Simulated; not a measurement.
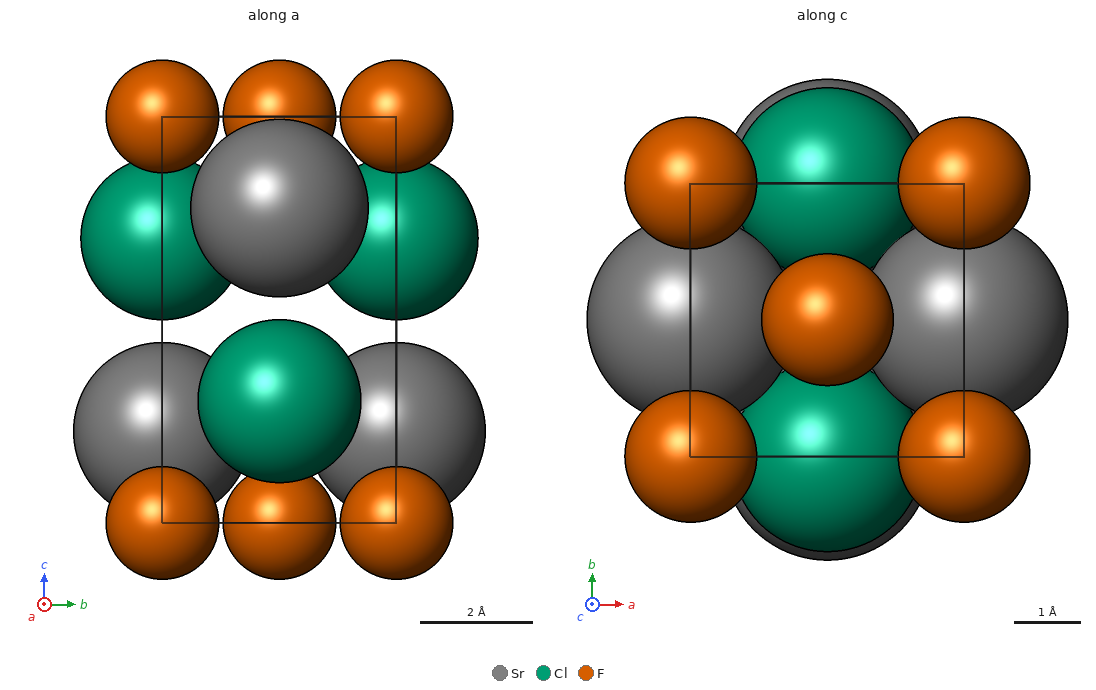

View along the a axis and along the c axis, drawn as a space-filling model. Atoms at the boundary of the simulation cell (the box) are drawn once for each face, edge or corner they touch.

The input file of the run:
```yaml
crystal:
  lattice:
    - [4.185808068, 0.0, 0.0]
    - [0.0, 4.185808068, 0.0]
    - [0.0, 0.0, 7.267665708]
  atoms:
    - { symbol: Sr, position: [0.5, 0.0, 0.2254097069] }
    - { symbol: Sr, position: [0.0, 0.5, 0.7745902931] }
    - { symbol: Cl, position: [0.5, 0.0, 0.7003569649] }
    - { symbol: Cl, position: [0.0, 0.5, 0.2996430351] }
    - { symbol: F, position: [0.0, 0.0, 0.0] }
    - { symbol: F, position: [0.5, 0.5, 0.0] }
basis:
  ecutwfc: 420
kpoints:
  mp_grid: { grid: [6, 6, 4] }
hamiltonian:
  xc: pbesol
scf:
  occupations: { method: gaussian, width: 0.02 }
output:
  forces: true
  stress: true
  eigenvalues: true
```

Theory: DFT PBEsol, scalar-relativistic, plane waves, PAW. Numerical settings: a cutoff energy of 420 eV, the zone sampled with 6×6×4 points, Gaussian smearing of 0.02 eV, no spin polarisation.

What is the electronic character?

Answer. An insulator at this level, with a gap of 4.95 eV on the k-mesh (the true edges may lie between mesh points, so the gap can be somewhat smaller).

Give the pressure and its sign.

Answer. The computed pressure is -4.0 GPa (stretched: it would shrink). The stress isn't hydrostatic: its largest component is 6.4 GPa in size.

The cell started as a structure as deposited in the Crystallography Open Database. The cell was then strained or its atoms displaced on purpose. An electronic-structure calculation with the program was run on it.

At this level of theory the cell isn't at rest (stretched, at -4 GPa and force components up to 1.9 eV/Å), so its distances can differ from those at equilibrium, the more so the softer the solid.

The PBEsol single point behind this (6 atoms in its input) took 5.7 s (wall time) on one thread (processor not recorded). The program was a development build.
